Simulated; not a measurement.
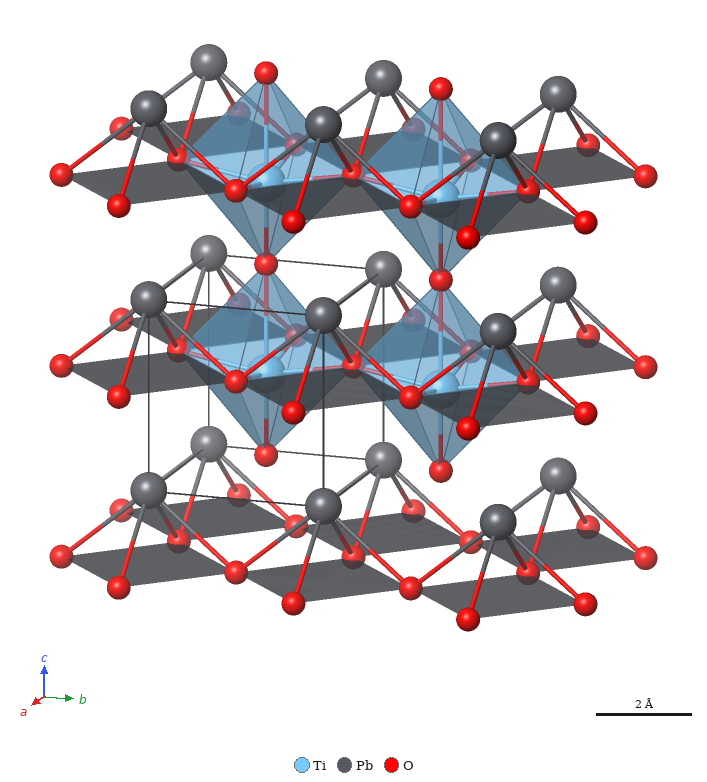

**Figure 1.** The structure (polyhedral view of the cell of the calculation, repeated 1 × 2 × 2, seen slightly off an axis; polyhedra are completed across the faces of the cell).

**Single-point calculation, with input and output: TiPbO3**

System: TiPbO3 (P4mm, 5 atoms in the cell).
Method: DFT, PBE, plane waves, PAW, spin-orbit coupling.

The structure derives from an entry of the Crystallography Open Database.

### Log
```
scf.n_extra_bands = 2 over 44 filled bands (N_el = 44.0): the run solves 46 bands
Engine: dft, x86_64-unknown-linux-gnu
Pseudopotentials: kind: paw_fr
Pseudopotential: Ti, paw_fr, valence charge 12, recommended cutoff 420 eV (normal), Ti.paw#standard-fr
Pseudopotential: Pb, paw_fr, valence charge 14, recommended cutoff 420 eV (normal), Pb.paw#standard-fr
Pseudopotential: O, paw_fr, valence charge 6, recommended cutoff 420 eV (normal), O.paw#standard-fr
Functional definition: PBE
  parameter kappa = 0.804
  parameter beta = 0.06672455060314922
  exchange = pbe_x(kappa = kappa, mu = beta*pi^2/3)
  correlation = pbe_c(beta = beta)
non-collinear run that drives no moment, with spin-orbit: no starting moment large enough to seed its density (crystal.atoms[].spin), no starting occupations that ask for one, no magnetisation constraint and no magnetic field, so the semilocal B_xc is pinned to zero
Crystal: 5 atoms, lattice volume = 63.094 Å³
Basis set: ecut = 420 eV, 1261 PW (Γ), exchange–correlation on 54×54×60 points (8 copies of the dense FFT grid, shifted against one another)
Bands: 46, of which v1, the nominal top of the filled ones, is band 44 counted from 1 (43 counted from 0)
Symmetry: 8 space group operations + 8 with time reversal
Magnetic group: BNS 99.164 (UNI 824), of the structure as read, at distance tolerance 4.0e-5 Å
k-points: 40 of 216 (time reversal used)
Projection manifold: j_resolved (fully-relativistic pseudo-atomic orbitals)
Non-local potential: Ti, projectors of the file, l = 0: 3, l = 1: 4, l = 2: 6, l = 3: 2
Non-local potential: Pb, projectors of the file, l = 0: 2, l = 1: 4, l = 2: 4, l = 3: 4
Non-local potential: O, projectors of the file, l = 0: 2, l = 1: 4, l = 2: 2
PAW form: soft (Blöchl's): semilocal exchange-correlation on the pseudo side does not see the compensation charge
PAW one-centre angular grid: Ti, 590 points (default); XC on 96 Gauss nodes
PAW one-centre angular grid: Pb, 590 points (default); XC on 96 Gauss nodes
PAW one-centre angular grid: O, 110 points (default); XC on 64 Gauss nodes
Initial density: superposition of atomic densities (chi_scale 0.1, normalization cell, long waves kept (reshape's long-wave potential 0.00 eV rms))
Initial wavefunctions: pseudopotential atomic-orbital guess
Functional: x = pbe(κ = 0.804, μ = 0.2195149727645171), c = pbe(β = 0.06672455060314922)
SCF iter   1: F=—  HF=-16151.793926 eV  |F-HF|=—  |Δ(HF+E_count)|=         —  Δρ=5.85e-2  dr2=3.41e0  dr2_m=0.00e0 (ungated)  ethr=3.10e-3  |M|=0.00e0 ∫|m|=0.00e0 μB  |m|>n=0.0e0 m-floor=0.0e0 τ_xc=0.0e0  β_m=0.30  ⟨swp⟩=6.0  Hψ=9373  notcnv=0
preconditioner: auto → Resta (q_TF=auto, 2.569 Å⁻¹)  ε∞=8.0  [insulator: Δε(μ)=0.595 eV  Ē_g=10.623 eV  σ=0.050 eV  W_gap=1.00  n_scr=18 (ndim 8)  ℏωp=28.0 eV  f_vac=0.000  D(μ)=0.00/eV (n_scr^D=0)  ε∞_Penn≈8.0]
spin=Noncollinear: Resta preconditioning applied to the charge; magnetization (m_x, m_y, m_z) channels mix plain (no charge-response kernel on spin).
SCF iter   2: F=—  HF=-16151.284079 eV  |F-HF|=—  |Δ(HF+E_count)|=   5.10e-1  Δρ=4.01e-2  dr2=1.56e0  dr2_m=0.00e0 (ungated)  ethr=3.10e-3  |M|=0.00e0 ∫|m|=0.00e0 μB  |m|>n=0.0e0 m-floor=0.0e0 τ_xc=0.0e0  β_m=0.58  ⟨swp⟩=2.7  Hψ=3195  notcnv=0
SCF iter   3: F=—  HF=-16150.947969 eV  |F-HF|=—  |Δ(HF+E_count)|=   3.36e-1  Δρ=2.18e-2  dr2=3.02e-1  dr2_m=0.00e0 (ungated)  ethr=3.10e-3  |M|=0.00e0 ∫|m|=0.00e0 μB  |m|>n=0.0e0 m-floor=0.0e0 τ_xc=0.0e0  β_m=0.55  ⟨swp⟩=3.1  Hψ=3368  notcnv=0
SCF iter   4: F=—  HF=-16150.905718 eV  |F-HF|=—  |Δ(HF+E_count)|=   4.23e-2  Δρ=7.60e-3  dr2=4.17e-2  dr2_m=0.00e0 (ungated)  ethr=6.86e-4  |M|=0.00e0 ∫|m|=0.00e0 μB  |m|>n=0.0e0 m-floor=0.0e0 τ_xc=0.0e0  β_m=0.60  ⟨swp⟩=2.8  Hψ=2738  notcnv=0
SCF iter   5: F=—  HF=-16150.903311 eV  |F-HF|=—  |Δ(HF+E_count)|=   2.41e-3  Δρ=3.06e-3  dr2=5.14e-3  dr2_m=0.00e0 (ungated)  ethr=9.48e-5  |M|=0.00e0 ∫|m|=0.00e0 μB  |m|>n=0.0e0 m-floor=0.0e0 τ_xc=0.0e0  β_m=0.60  ⟨swp⟩=2.6  Hψ=2749  notcnv=0
SCF iter   6: F=—  HF=-16150.903602 eV  |F-HF|=—  |Δ(HF+E_count)|=   2.91e-4  Δρ=1.30e-3  dr2=1.05e-3  dr2_m=0.00e0 (ungated)  ethr=1.17e-5  |M|=0.00e0 ∫|m|=0.00e0 μB  |m|>n=0.0e0 m-floor=0.0e0 τ_xc=0.0e0  β_m=0.69  ⟨swp⟩=2.0  Hψ=2845  notcnv=0
SCF iter   7: F=—  HF=-16150.904011 eV  |F-HF|=—  |Δ(HF+E_count)|=   4.09e-4  Δρ=4.76e-4  dr2=1.81e-4  dr2_m=0.00e0 (ungated)  ethr=2.39e-6  |M|=0.00e0 ∫|m|=0.00e0 μB  |m|>n=0.0e0 m-floor=0.0e0 τ_xc=0.0e0  β_m=0.83  ⟨swp⟩=2.0  Hψ=2628  notcnv=0
SCF iter   8: F=—  HF=-16150.904046 eV  |F-HF|=—  |Δ(HF+E_count)|=   3.50e-5  Δρ=8.34e-5  dr2=5.40e-6  dr2_m=0.00e0 (ungated)  ethr=4.10e-7  |M|=0.00e0 ∫|m|=0.00e0 μB  |m|>n=0.0e0 m-floor=0.0e0 τ_xc=0.0e0  β_m=0.92  ⟨swp⟩=2.0  Hψ=2592  notcnv=0
SCF iter   9: F=—  HF=-16150.904054 eV  |F-HF|=—  |Δ(HF+E_count)|=   7.81e-6  Δρ=2.51e-5  dr2=4.62e-7  dr2_m=0.00e0 (ungated)  ethr=1.23e-8  |M|=0.00e0 ∫|m|=0.00e0 μB  |m|>n=0.0e0 m-floor=0.0e0 τ_xc=0.0e0  β_m=0.96  ⟨swp⟩=2.1  Hψ=3195  notcnv=0
SCF iter  10: F=-16150.904054 eV  HF=-16150.904054 eV  |F-HF|=5.27e-9  |Δ(HF+E_count)|=   7.48e-8  Δρ=4.69e-6  dr2=1.98e-8  dr2_m=0.00e0 (ungated)  ethr=2.27e-10  |M|=0.00e0 ∫|m|=0.00e0 μB  |m|>n=0.0e0 m-floor=0.0e0 τ_xc=0.0e0  ⟨swp⟩=5.0  Hψ=7574  notcnv=0
SCF 1 converged in 10 iterations: F = -16150.904054 eV  dr2 = 1.98e-8
  greatest PAW one-centre occupation: 0.999 electrons in one spin orbital (limit 2), on the Ti atom at site 0 (counted from 0), in its partial waves of l = 0
```

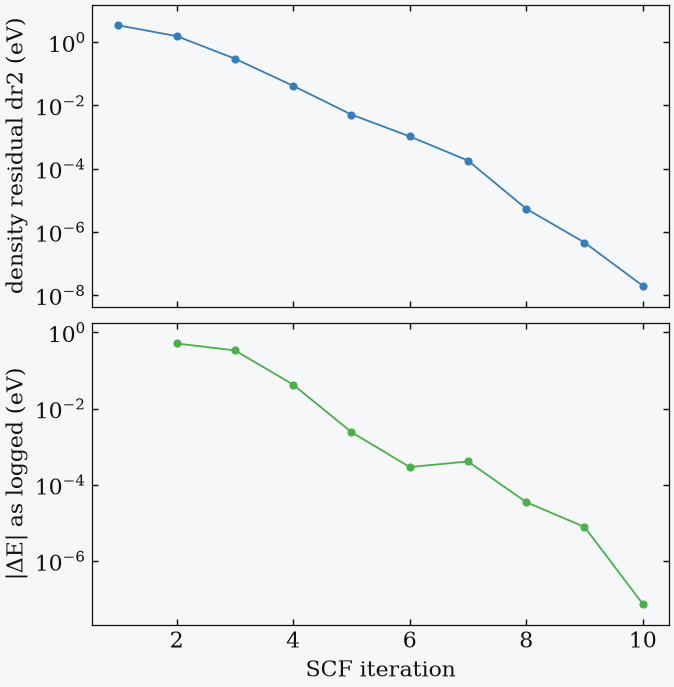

**Figure 2.** Convergence of the self-consistent field: density residual dr2 and size of the energy change against the SCF iteration. The residual falls at every step.

```
SCF converged after 10 iterations
Magnetization: |M| = 0.0000 μB,  M = (+0.0000, +0.0000, +0.0000) μB
Absolute magnetization: 0.0000 μB (∫|m|)
  site 0: m = (+0.0000, +0.0000, +0.0000) μB, |m| = 0.0000 μB  (R = 0.73 Å)
  site 1: m = (+0.0000, +0.0000, +0.0000) μB, |m| = 0.0000 μB  (R = 1.04 Å)
  site 2: m = (+0.0000, +0.0000, +0.0000) μB, |m| = 0.0000 μB  (R = 0.73 Å)
  site 3: m = (+0.0000, +0.0000, +0.0000) μB, |m| = 0.0000 μB  (R = 0.81 Å)
  site 4: m = (+0.0000, +0.0000, +0.0000) μB, |m| = 0.0000 μB  (R = 0.81 Å)
Free energy (F): -16150.904054 eV
Harris-Foulkes:  -16150.904054 eV  (|F-HF|=5.27e-9)
Internal energy: -16150.904054 eV  (E = F + TS)
E sigma→0 (E₀):  -16150.904054 eV
Fermi energy:    11.282018 eV
--- Per-component energies (eV) ---
  E_band       = -174.242039
  E_kinetic    = 1086.778685
  E_local      = -2678.678351  (includes V_loc(G=0)·N_el)
  E_nonlocal   = 497.906417
  E_hartree    = 1031.850004
  E_xc         = -542.823685
  E_vxc        = -540.931379  (∫ρ·V_xc dr)
  E_paw        = -11960.875448  (= ΣΔE_a)
  E_vpaw       = -603.022779  (= ΣTr[D̂ρ^β])
  E_aug_tail   = 0.007511  (compensation charges beyond the density's cutoff)
  E_ewald      = -3585.069186
  E_smearing   = -0.000000  (= −TS)
  E_closure    = -0.000000  (closes the sum)
  Σ components = -16150.904054   (vs F -16150.904054, Δ=0.00e0)
--- Forces (eV/Å), atoms counted from 1 ---
  atom   1  Ti     0.00000000     0.00000000    -0.00787127
  atom   2  Pb     0.00000000     0.00000000    -0.05935388
  atom   3  O      0.00000000     0.00000000     0.00948965
  atom   4  O      0.00000000    -0.00000000     0.02889073
  atom   5  O      0.00000000    -0.00000000     0.02889073
  max |Σ_I F_I| component: 4.60e-5 eV/Å
--- Stress (GPa, compression-positive) ---
        4.619375      -0.000000       0.000000
       -0.000000       4.619375      -0.000000
        0.000000      -0.000000       4.563099
  P = ⅓ Tr σ = 4.6006 GPa (46.006 kbar)
```

This output came from the following input.

### Input file
```yaml
crystal:
  lattice:
    - [3.8903148187, 0.0, 0.0]
    - [0.0, 3.8903148187, 0.0]
    - [0.0, 0.0, 4.1688786615]
  atoms:
    - { symbol: Ti, position: [0.5, 0.5, 0.5367083985] }
    - { symbol: Pb, position: [0.0, 0.0, 0.0036520156] }
    - { symbol: O, position: [0.5, 0.5, 0.1101652303] }
    - { symbol: O, position: [0.5, 0.0, 0.6153371778] }
    - { symbol: O, position: [0.0, 0.5, 0.6153371778] }
basis:
  ecutwfc: 420
  ecutrho_ratio: 4
kpoints:
  mp_grid: { grid: [6, 6, 6] }
hamiltonian:
  xc: pbe
scf:
  occupations: { method: gaussian, width: 0.05 }
  n_extra_bands: 2
output:
  forces: true
  stress: true
magnetization:
  noncollinear: true
  spin_orbit: true
```

Launched with:
```bash
dft run input.yaml --threads 8 --pin off --max-ram 15360MiB --backend cpu --events-out ev --progress --plain --runs-dir out
```

### Summary

- outcome: converged
- space group (tolerance 0.01 Å): P4mm (99)
- electrons treated: 44
- free energy: −16150.9041 eV
- Fermi energy: 11.282 eV
- net moment of the cell: 0.00 μB
- integrated absolute moment: 0.00 μB
- pressure: 4.60 GPa
- largest force (length of the vector): 0.059 eV/Å
- hardware: 8 threads of AMD EPYC (Zen 5), 32 GiB of memory available, shared host
- wall time: 1.7 s (CPU time 12 s)
- peak memory: 1 GiB

Settings chosen away from the usual ones: scf.n_extra_bands = 2.
